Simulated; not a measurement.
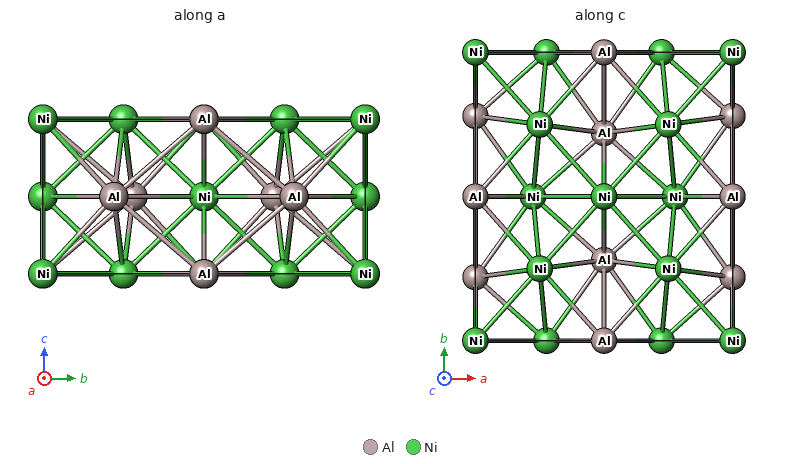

View along the a axis and along the c axis, drawn as a ball-and-stick model. One conventional unit cell is framed, with atoms on its boundary repeated.

Al₃Ni₅, space group Cmmm (No. 65), a = 6.92 Å, b = 7.75 Å, c = 3.72 Å, α = 90.00°, β = 90.00°, γ = 90.00°.

The numbers come from DFT PBEsol, scalar-relativistic, plane waves, PAW, using a kinetic-energy cutoff of 420 eV, k-points about 0.17 Å⁻¹ apart, Gaussian smearing of 0.15 eV, no spin polarisation (a spin-restricted run, not always the ground state).

**What is the band gap, if any?**

No gap: in this calculation bands cross the Fermi level.

**Give the pressure and its sign.**

The computed pressure is -14.4 GPa (stretched: it would shrink). The stress isn't hydrostatic: its largest component is 16.6 GPa in size.

The model was built from a structure listed in the Materials Project. The cell was then strained or its atoms displaced on purpose. A calculation with the program used it as input.

At this level of theory the run's own cell isn't at rest (stretched, at -14 GPa), so its distances can differ from those at equilibrium, the more so the softer the solid.

Time and hardware: the PBEsol single point behind this (8 atoms in its input) took 17 s of wall time on 2 threads of Intel Xeon Platinum 8488C (Sapphire Rapids), with a peak memory of 0.81 GiB. The host was shared with other jobs. The program was a development build.
